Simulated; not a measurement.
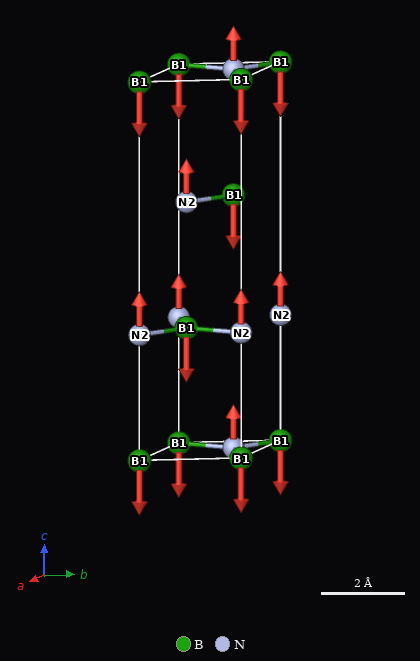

The lowest optical mode of crystalline BN relaxed at 2 GPa, space group R3m (No. 160), at the zone centre. The red arrows give the relative displacements of the atoms. The picture is a ball-and-stick view of the conventional cell (3 times the calculation's cell), seen slightly off an axis. Lengths and directions refer to the drawn axes.

Computed with an electronic-structure code, DFT PBE+D3(BJ), scalar-relativistic, plane waves, PAW.

The input:
```yaml
crystal:
  lattice:
    - [2.4902264169, 0.0022634038, -0.2362181539]
    - [-1.2358622829, 2.161916826, 0.2362028821]
    - [-0.9516255296, -0.89401937, 3.1918332104]
  atoms:
    - { symbol: B, position: [0.9912911389, 0.9915497733, -0.0057730878] }
    - { symbol: "N", position: [0.6568578611, 0.3243342267, 0.9925780878] }
basis:
  ecutwfc: 420
kpoints:
  mp_grid: { grid: [12, 12, 12] }
hamiltonian:
  xc: pbe
  dispersion: d3bj
scf:
  occupations: { method: fixed }
output:
  eigenvalues: true
phonons:
  method: dfpt
  dielectric: true
  rigid_motions: translations
  eigenvectors: true
```

Command:
```bash
dft run input.yaml --threads 1 --pin off --max-ram 3072MiB --backend cpu --events-out ev --progress --plain --runs-dir out
```

Frequencies are those without the non-analytic (LO–TO) term.

Question: Is the structure stable against all modes at this point?

Answer: Yes: this softest mode has a real frequency, and so have all others here. That speaks for this wave vector alone: the rest of the zone isn't judged here. This is the A₁ mode at 736 cm⁻¹, the lowest optical level, infrared- and Raman-active by symmetry. The B sublattice moves against the N sublattice, along c; the B–N bond lengths don't change to first order, so for these it is a bending, tilting or sliding motion; the kinetic energy is shared as B 56 %, N 44 %. Its infrared intensity is 2.4 (D/Å)²/amu.

The PBE+D3(BJ) phonon run behind this took 43 s of wall time on one thread of Intel Xeon 6975P-C (Granite Rapids), with a peak memory of 0.7 GiB. The host was shared, and the program was a development build.
